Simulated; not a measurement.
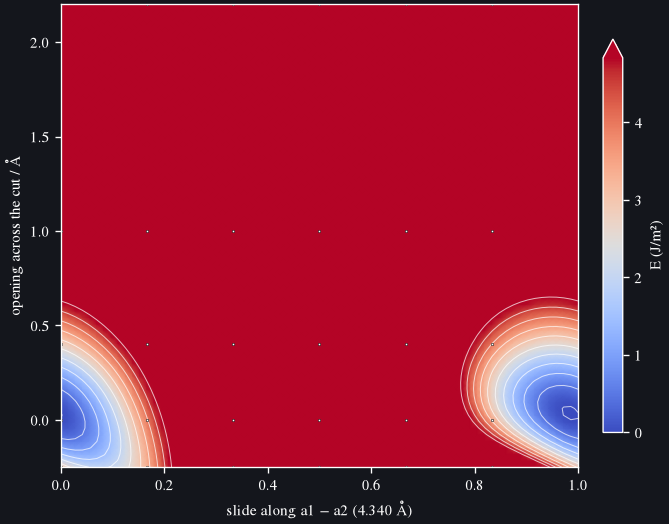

C (R-3m, No. 166; 10 atoms in the cell). Rigid slide and opening across a plane, one cut a cell; the plane is (0 1 2) of the conventional cell. The first coordinate is: slide along a1 − a2 (4.340 Å); the second: opening across the cut. Nothing is relaxed (rigid halves). The grid has 6 × 5 points. Points are written as (first, second). Energies: J/m², counted from the lowest grid point. 8 points of the grid have a gap on the k-mesh. Computed with DFT PBEsol+D3(BJ), scalar-relativistic, plane waves, PAW. Settings: cutoff 520 eV, k-mesh 8×11×3 in the order of the run's cell vectors, gaussian smearing 0.05 eV, no spin polarisation.

Drawn: a smooth colour map with a few white contour lines, dots at the grid points, one colour for all values above the top of the scale. Between grid points the surface is interpolated.

> Where is the minimum, and how stiff is the well along each coordinate?

The interpolated minimum is at slide along a1 − a2 (4.340 Å) ≈ 0.000, opening across the cut ≈ 0.00 Å. The curvatures there are about 171 eV and 36 eV/Å², with a cross term of about 34 eV/Å (per cell of 8.79 Å²). Round the minimum the valley is somewhat tilted: raising slide along a1 − a2 (4.340 Å) shifts the best value of opening across the cut downwards (coupling k₁₂/√(k₁₁k₂₂) about 0.4).

PAW datasets: the set soft_1.

Cost: the run behind this (10 atoms in its input) took 19 min on 2 threads of Arm Neoverse N1. Command: `dft run input.yaml --threads 2 --pin off --max-ram 4096MiB --backend cpu --events-out ev --progress --plain --runs-dir out`. The host was shared, and the program was a development build.
